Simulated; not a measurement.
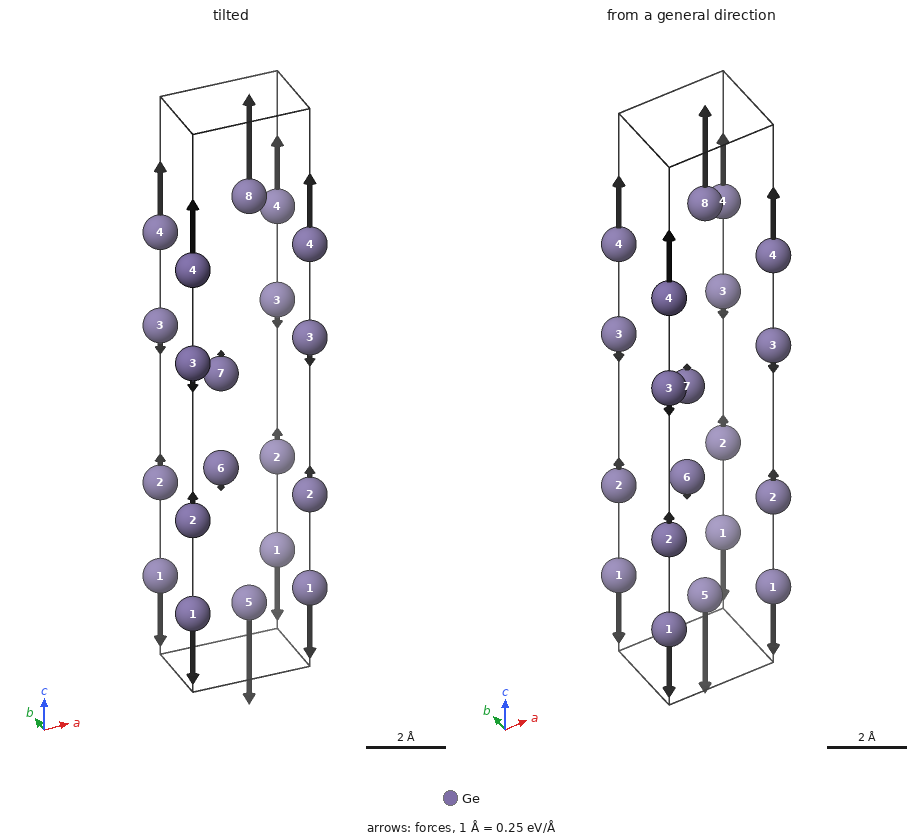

This spheres-only model is shown slightly off an axis and from a general direction. The simulation cell is outlined; an atom on or near a face, edge or corner is repeated at each equivalent position. The arrows are the computed forces on the atoms.

System: Ge. The numbers come from an electronic-structure code, DFT PBEsol, scalar-relativistic, plane waves, PAW, using a 420 eV plane-wave basis, k-grid 11×11×3, Gaussian smearing of 0.15 eV, no spin polarisation.

Could this be the end point of a relaxation?

Answer. No. The atoms still feel forces of up to about 0.57 eV/Å, far above a usual threshold of 0.01 to 0.03 eV/Å.

Where does the largest force act?

Answer. Ge5 and Ge8, about 0.57 eV/Å.

The structure was taken from a structure listed in the Materials Project. The crystal was then opened or pressed together across a cut. It went into a calculation with the program.

The PBEsol single point behind this (8 atoms in its input) needed 18 s of wall time on 2 threads of Arm Neoverse V1, with a peak memory of 0.62 GiB. The host was shared with other jobs. The program was a development build.
